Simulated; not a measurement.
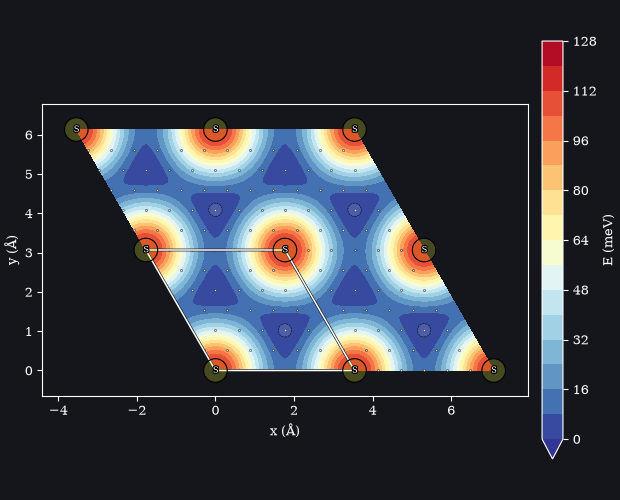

CO on a two-dimensional sheet of PtS₂ (1T type) (3 atoms of substrate and one adsorbate in a 1 × 1 cell). CO (O end down) is moved over the surface cell at a fixed height above a rigid substrate; the origin of the map has the adsorbate above S3; the height is held at 2.90 Å. Places are given modulo a cell vector. The map is drawn in real space over the plane of the surface. Grid: 6 × 6 points; 10 points were computed and 26 follow by symmetry. Energies are in meV, from the lowest grid point. With one adsorbate in each 1 × 1 cell, its nearest image is 3.5 Å away, so neighbouring adsorbates interact. At a fixed height the lowest place need not be the adsorption site. Method: DFT PBE+D3(BJ), scalar-relativistic, plane waves, PAW. Settings: cutoff 420 eV, k-mesh 9×9×1, gaussian smearing 0.05 eV, no spin polarisation.

Drawn: filled contours, dots at the grid points, labelled circles for the atoms of the top layer and small ones for the second layer, the outline of one cell of the 2 × 2 shown. Between grid points the surface is interpolated.

The lowest grid point is at a threefold hollow over a second-layer Pt atom, (4/6, 2/6) of the cell vectors. A higher local minimum lies near a threefold hollow over a third-layer S atom, (2/6, 4/6) of the cell vectors (1.4 meV above the lowest at that grid point). The highest grid point, the top site over a surface S atom, (0/6, 0/6) of the cell vectors, lies 121 meV above the lowest. On the interpolated surface the easiest way out of the lowest well to the well at a threefold hollow over a third-layer S atom, (2/6, 4/6) of the cell vectors passes a barrier of about 9.9 meV.

The scan is repeated with another setting: the height is held at 3.20 Å; all else is set up alike.

Question: How does the landscape change?

Answer: The lowest place stays at a threefold hollow over a second-layer Pt atom, (4/6, 2/6) of the cell vectors. The span from the lowest to the highest grid point shrinks from 121 to 42 meV. The easiest pass out of the lowest well goes from about 9.9 to about 4 meV on the interpolated surfaces. Higher wells of the new map: a threefold hollow over a third-layer S atom, (2/6, 4/6) of the cell vectors, 1.1 meV up (that grid point lay 1.4 meV up before).

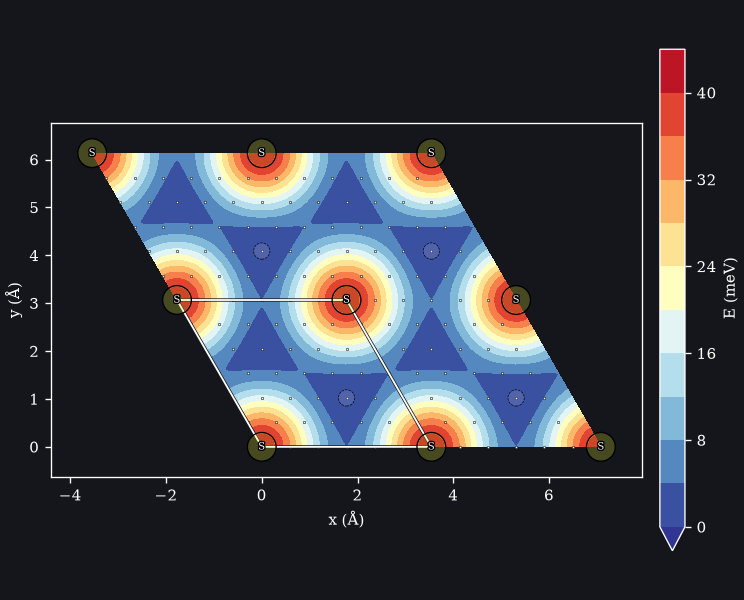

The map after the change, on a colour scale of its own. Drawn: filled contours, dots at the grid points, labelled circles for the atoms of the top layer and small ones for the second layer, the outline of one cell of the 2 × 2 shown. Between grid points the surface is interpolated.

PAW datasets: the set soft_1.

Run times: of two timed runs behind this (inputs of 5 atoms), the shorter needed 2.1 min of wall time and the longer 2.9 min, on one thread of Arm Neoverse V2 or Intel Xeon 6975P-C (Granite Rapids). Launch command: `dft run input.yaml --threads 1 --pin off --max-ram 3072MiB --backend cpu --events-out ev --progress --plain --runs-dir out`. The hosts were shared with other jobs. The program was a development build.
